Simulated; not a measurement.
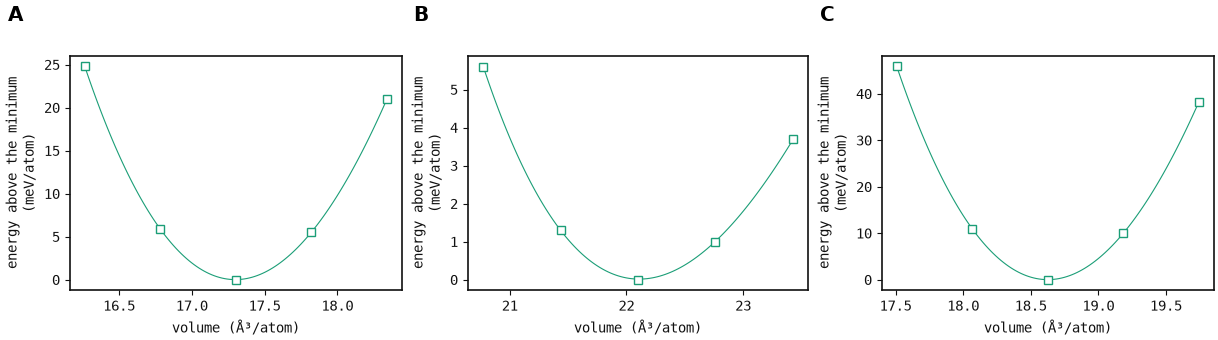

Each panel shows the energy above the minimum against volume for one of these solids: GeS, Pnma (No. 62); Ta, Fm-3m (No. 225); Ti, P6_3/mmc (No. 194).

How it was computed, with an electronic-structure code: third-order Birch-Murnaghan fit to density functional energies at scaled volumes of the given relaxed cell, shape and atoms relaxed at each volume (as far as symmetry leaves them free); energies count from the fitted minimum; plane waves with PAW datasets, Γ-centred k mesh. Level: r2SCAN, no spin polarisation.

Match the panels to the solids.

Answer. A is Ti (energy above the minimum from 0.0 meV/atom to 24.8 meV/atom, V0 17.3 Å³/atom, B0 117 GPa); B is GeS (energy above the minimum from 0.0 meV/atom to 5.6 meV/atom, V0 22.11 Å³/atom, B0 18.1 GPa); C is Ta (energy above the minimum from 0.0 meV/atom to 45.9 meV/atom, V0 18.63 Å³/atom, B0 200 GPa).

For GeS, limits of the calculation: pressure derivative unusual.

Run times: 15 of the runs behind this took 5.7 s to 3.9 min of wall time each (median 32 s), on 1 to 2 threads of Arm Neoverse V1. The hosts were shared, so the times are rough. The program was a development build.
